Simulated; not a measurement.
**PtTe₂: Wannier-function calculation**

The run: Wannier-function calculation of PtTe₂ (P-3m1, 3 atoms in the cell). Method and program: maximally localised Wannier functions of PBE bands, plane waves, PAW, no spin polarisation.

The structure derives from an entry of the Crystallography Open Database. The geometry comes from this level: r2scan-rvv10. It belongs to a series of runs on one base structure; here: metal d. Figures and captions count atoms from 1; the log counts them from 0 in places.

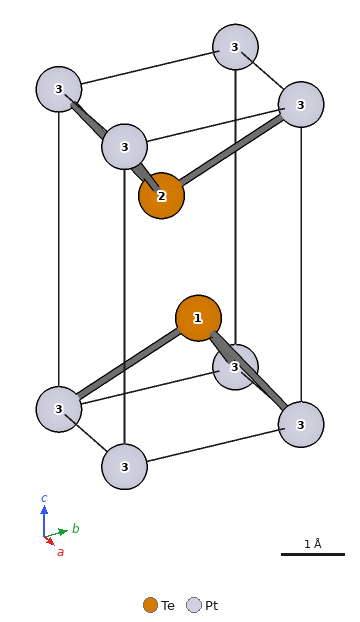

Fig. 1: The structure (ball-and-stick view of the cell of the calculation, seen slightly off an axis; atoms are numbered from 1 in the order of the input). An atom can appear more than once, as a periodic image. Near neighbours in the periodic cell (some may lie outside the picture): Te has 3 Pt at 2.70 Å; Pt has 6 Te at 2.70 Å.

Input file
```yaml
crystal:
  lattice:
    - [4.0381735142, 0.0, 0.0]
    - [-2.0190867571, 3.4971608482, 0.0]
    - [0.0, 0.0, 5.3109405872]
  atoms:
    - { symbol: Te, position: [0.3333333333, 0.6666666667, 0.2568471026] }
    - { symbol: Te, position: [0.6666666667, 0.3333333333, 0.7431528974] }
    - { symbol: Pt, position: [0.0, 0.0, 0.0] }
kpoints:
  mp_grid: { grid: [6, 6, 4] }
  band_path:
    path:
      - [[0.0, 0.0, 0.0], [0.5, -4.155359455882e-17, 3.095078836982e-18], [0.3333333333333, 0.3333333333333, 2.063385891321e-18], [0.0, 0.0, 0.0], [-2.163414642254e-35, 2.203970626863e-35, 0.5], [0.5, -4.200918526165e-17, 0.5], [0.3333333333333, 0.3333333333333, 0.5], [-2.163414642254e-35, 2.203970626863e-35, 0.5]]
      - [[0.5, -4.200918526165e-17, 0.5], [0.5, -4.155359455882e-17, 3.095078836982e-18]]
      - [[0.3333333333333, 0.3333333333333, 0.5], [0.3333333333333, 0.3333333333333, 2.063385891321e-18]]
    npoints: 10
hamiltonian:
  xc: pbe
scf:
  occupations: { method: fermi_dirac, width: 0.02 }
  n_extra_bands: 6
output:
  forces: false
  stress: false
  eigenvalues: true
  wannier:
    kmesh: [6, 6, 4]
    projections: [{ species: Pt, l: d, shell: 5 }]
    minimise: true
    write_hr: true
    conv_tol: 1.0e-08
    max_iter: 3000
```

File wannier.win
```
! dft wannier90 interface
! projections by site (counted from 0) and shell: 2 5D
! states of the run's bands (counted from 1): combinations of 17-25
! their least projectability: 0.5155
num_bands = 5
num_wann  = 5
num_iter  = 2000
conv_tol = 1e-8
conv_window = 5
guiding_centres = true
write_hr = true

begin unit_cell_cart
Ang
         4.03817351420769                      0.0                      0.0
       -2.019086757103845       3.4971608481933405                      0.0
                      0.0                      0.0             5.3109405872
end unit_cell_cart

begin atoms_frac
Te        0.3333333333333333       0.6666666666666666             0.2568471026
Te        0.6666666666666666       0.3333333333333333             0.7431528974
Pt                       0.0                      0.0                      0.0
end atoms_frac

mp_grid = 6 6 4
```

Launch command:
```bash
dft run input.yaml --threads 4 --pin off --max-ram 3686MiB --backend cpu --events-out ev --progress --plain --runs-dir out
```

Log
```
scf.n_extra_bands = 6 over 25 filled bands (N_el = 50.0): the run solves 31 bands
Engine: dft, x86_64-unknown-linux-gnu
Pseudopotentials: kind: paw
Pseudopotential: Te, paw, valence charge 16, recommended cutoff 420 eV (normal), Te.paw
Pseudopotential: Pt, paw, valence charge 18, recommended cutoff 420 eV (normal), Pt.paw
Functional definition: PBE
  parameter kappa = 0.804
  parameter beta = 0.06672455060314922
  exchange = pbe_x(kappa = kappa, mu = beta*pi^2/3)
  correlation = pbe_c(beta = beta)
Crystal: 3 atoms, lattice volume = 75.002 Å³
Basis set: ecut = 420 eV, 1433 PW (Γ)
Bands: 31, of which v1, the nominal top of the filled ones, is band 25 counted from 1 (24 counted from 0)
Symmetry: 12 space group operations
Space group: P-3m1 (ITA 164), of the structure as read, at distance tolerance 4.2e-5 Å
k-points: 24 of 144
Non-local potential: Te, projectors of the file, l = 0: 2, l = 1: 2, l = 2: 2, l = 3: 2
Non-local potential: Pt, projectors of the file, l = 0: 3, l = 1: 2, l = 2: 2, l = 3: 1
PAW form: soft (Blöchl's): semilocal exchange-correlation on the pseudo side does not see the compensation charge
PAW one-centre angular grid: Te, 590 points (default); XC on 64 Gauss nodes
PAW one-centre angular grid: Pt, 590 points (default); XC on 64 Gauss nodes
Initial density: superposition of atomic densities (neutral atoms: chi_scale 0, normalization atom), corrected by the library's trained network
Initial wavefunctions: pseudopotential atomic-orbital guess
Functional: x = pbe(κ = 0.804, μ = 0.2195149727645171), c = pbe(β = 0.06672455060314922)
SCF iter   1: F=—  HF=-26484.079033 eV  |F-HF|=—  |Δ(HF+E_count)|=         —  Δρ=2.99e-3  dr2=6.23e-3  ethr=1.77e-3  ⟨swp⟩=7.1  Hψ=3356  notcnv=0
preconditioner: auto → LDOS  [insulator: Δε(μ)=0.086 eV  Ē_g=9.515 eV  σ=0.020 eV  W_gap=0.78  n_scr=22 (ndim 8)  ℏωp=20.1 eV  f_vac=0.015  D(μ)=0.78/eV (n_scr^D=2)  ε∞_Penn≈5.5  β→1.0]
SCF iter   2: F=—  HF=-26484.080565 eV  |F-HF|=—  |Δ(HF+E_count)|=   1.53e-3  Δρ=2.73e-3  dr2=7.81e-3  ethr=1.25e-5  ⟨swp⟩=3.0  Hψ=1692  notcnv=0  defer=35
SCF iter   3: F=—  HF=-26484.078719 eV  |F-HF|=—  |Δ(HF+E_count)|=   1.85e-3  Δρ=4.98e-4  dr2=2.18e-4  ethr=1.25e-5  ⟨swp⟩=2.3  Hψ=1400  notcnv=0  defer=35
SCF iter   4: F=—  HF=-26484.078672 eV  |F-HF|=—  |Δ(HF+E_count)|=   4.76e-5  Δρ=7.77e-5  dr2=7.73e-6  ethr=4.36e-7  ⟨swp⟩=2.0  Hψ=1172  notcnv=0  defer=35
SCF iter   5: F=—  HF=-26484.078672 eV  |F-HF|=—  |Δ(HF+E_count)|=   3.07e-7  Δρ=2.83e-5  dr2=1.15e-6  ethr=1.55e-8  ⟨swp⟩=2.0  Hψ=1213  notcnv=0  defer=35
SCF iter   6: F=-26484.078672 eV  HF=-26484.078672 eV  |F-HF|=4.15e-9  |Δ(HF+E_count)|=   1.81e-7  Δρ=5.05e-6  dr2=2.74e-8  ethr=2.00e-10  ⟨swp⟩=6.1  Hψ=2665  notcnv=0
SCF 1 converged in 6 iterations: F = -26484.078672 eV  dr2 = 2.74e-8
  greatest PAW one-centre occupation: 1.000 electrons in one spin orbital (limit 2), on the Pt atom at site 2 (counted from 0), in its partial waves of l = 0
```

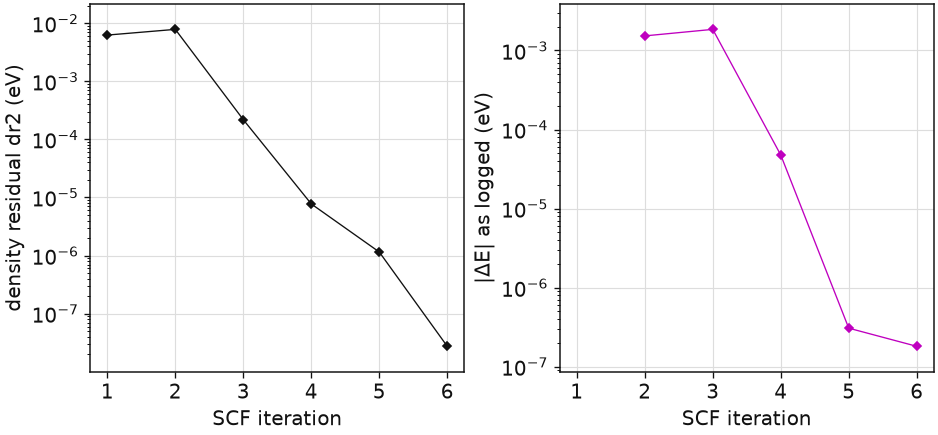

Fig. 2: Convergence of the self-consistent field: density residual dr2 and size of the energy change against the SCF iteration. The residual falls almost steadily, with no more than small rises.

```
NSCF: frozen V_eff on 93 k-points
NSCF: frozen V_eff on 27 k-points
the Wannier pass solved 27 of the 144 points of its mesh, and has the states at the others by symmetry: states obtained by the crystal's operations at points that were solved too leave a residual of 3.77e-13 eV (read by the count's bands and the next), within 1.11e-5 eV
SCF converged after 6 iterations
Free energy (F): -26484.078672 eV
Harris-Foulkes:  -26484.078672 eV  (|F-HF|=4.15e-9)
Internal energy: -26484.077587 eV  (E = F + TS)
E sigma→0 (E₀):  -26484.078129 eV
Entropy (-TS):   -0.001085 eV (-0.362 meV/atom)
Fermi energy:    13.364296 eV
--- Per-component energies (eV) ---
  E_band       = -716.456050
  E_kinetic    = 1000.926671
  E_local      = -4583.127124  (includes V_loc(G=0)·N_el)
  E_nonlocal   = -421.507947
  E_hartree    = 2424.787063
  E_xc         = -511.636957
  E_vxc        = -512.884425  (∫ρ·V_xc dr)
  E_paw        = -18779.237177  (= ΣΔE_a)
  E_vpaw       = -1049.445299  (= ΣTr[D̂ρ^β])
  E_aug_tail   = -0.000131  (compensation charges beyond the density's cutoff)
  E_ewald      = -5614.281985
  E_smearing   = -0.001085  (= −TS)
  E_closure    = 0.000000  (closes the sum)
  Σ components = -26484.078672   (vs F -26484.078672, Δ=0.00e0)
--- Band table (eV; the first three rows and the last of 24) ---
  k-point 0: bands = ["-85.7481", "-40.0032", "-40.0032", "-39.9266", "-24.1541", "-24.1541", "-24.1438", "-24.1409", "-24.1374", "-24.1374", "-24.1367", "-24.1367", "-24.1324", "-24.1324", "-0.5136", "2.6942", "6.7283", "7.7422", "7.7422", "9.6421", "9.6421", "10.6898", "12.9191", "12.9191", "14.4485", "14.4485", "14.7791", "16.2145", "17.5888", "19.3631", "19.3631"]
  k-point 1: bands = ["-85.7481", "-40.0032", "-40.0032", "-39.9266", "-24.1519", "-24.1519", "-24.1436", "-24.1411", "-24.1402", "-24.1402", "-24.1367", "-24.1367", "-24.1318", "-24.1318", "-0.2461", "1.9423", "7.7180", "7.7810", "7.7810", "9.6271", "9.6271", "10.7683", "12.5596", "12.5596", "13.4245", "15.0084", "15.0084", "16.6966", "18.4958", "19.0111", "19.0111"]
  k-point 2: bands = ["-85.7481", "-40.0032", "-40.0032", "-39.9266", "-24.1481", "-24.1481", "-24.1440", "-24.1440", "-24.1434", "-24.1412", "-24.1374", "-24.1374", "-24.1312", "-24.1312", "0.2647", "1.0709", "7.8210", "7.8210", "8.8007", "9.6141", "9.6141", "11.0758", "11.9269", "12.2912", "12.2912", "15.5672", "15.5672", "17.5235", "18.5407", "18.5407", "19.1943"]
  k-point 23: bands = ["-85.7481", "-40.0054", "-40.0054", "-39.9263", "-24.1490", "-24.1490", "-24.1463", "-24.1428", "-24.1364", "-24.1364", "-24.1357", "-24.1339", "-24.1339", "-24.1335", "1.7370", "1.7370", "7.4461", "7.4461", "7.5054", "9.3597", "9.3597", "9.3706", "9.8980", "10.7274", "10.7274", "15.7060", "15.7060", "19.1045", "19.9359", "19.9359", "20.4406"]
Wannier search: line search 1 of at most 3000: gauge-dependent spread (as the search counts it) 0.7698822 Å², largest recent change 5.4e-2 Å² and fall left 1.1e-4 Å² against conv_tol 1.0e-8 Å², 0 stops escaped
```

File wannier.spreads.toml
```
omega_i_ang2 = 17.549027816078734
omega_d_ang2 = 0.000000000000970357234336493
omega_od_ang2 = 0.7500927374475852
omega_total_ang2 = 18.29912055352729
least_projectability = 0.5154703227738913
b_vectors_match_mmn = true
n_iter = 51
converged = true
rejected_fitted_steps = 1

[[wannier]]
r = [0.000000000022900476339048243, -0.00000000005544973427622209, 0.000000000026369891042159415]
spread = 3.0022961636382557

[[wannier]]
r = [0.00000000005428362263517072, -0.000000000007439735506589859, -0.000000000007350939567690351]
spread = 3.0040161378346473

[[wannier]]
r = [-0.0000000000028748647367898917, -0.000000000008592363532765195, 0.0000000000020408917133927625]
spread = 3.0040850624004163

[[wannier]]
r = [-0.000000000039819393801082124, 0.000000000051798689894657306, -0.000000000045533621230918066]
spread = 4.640733127465557

[[wannier]]
r = [-0.00000000006388432218223856, 0.00000000003798981288053938, 0.00000000005411282185217274]
spread = 4.647990062188644

[[curvature_check]]
after_line_search = 18
omega_tilde_before_ang2 = 0.750151441175043
krylov_steps = 40
lowest_ritz_value_ang2 = -0.0016838366588785593
residual_ang2 = 4.727697030781869e-16
settled = true
first_negative_step = 8
curvature_along_ang2 = -0.0016842858881311767
angle_rad = 0.1773523010506631
omega_tilde_after_ang2 = 0.7501173204558961
outcome = "escaped"

[[curvature_check]]
after_line_search = 51
omega_tilde_before_ang2 = 0.7500927374485555
krylov_steps = 37
lowest_ritz_value_ang2 = 0.0004910637900982706
residual_ang2 = 4.9282316827331375e-12
settled = true
outcome = "no-negative-curvature"
```

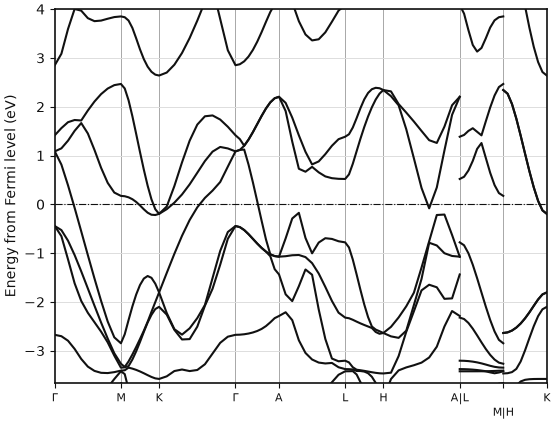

Fig. 3: Band structure along Γ–M–K–Γ–A–L–H–A|L–M|H–K, with energies from the Fermi level. Bands cross the Fermi level: a metal at this level of theory.

Summary

- outcome: converged
- space group (tolerance 0.01 Å): P-3m1 (164)
- electrons treated: 50
- free energy: −26484.0787 eV
- total spread of the Wannier functions: 18.299 Å²
- Fermi energy: 13.364 eV
- band gap: none (metallic)
- hardware: 4 threads of Intel Xeon @ 2.50GHz (Skylake/Cascade Lake), 16 GiB of memory available, shared host
- wall time: 3.3 s (CPU time 11 s)
- peak memory: 0.48 GiB

Notes

Spin–orbit coupling is left out, which matters for Pt.
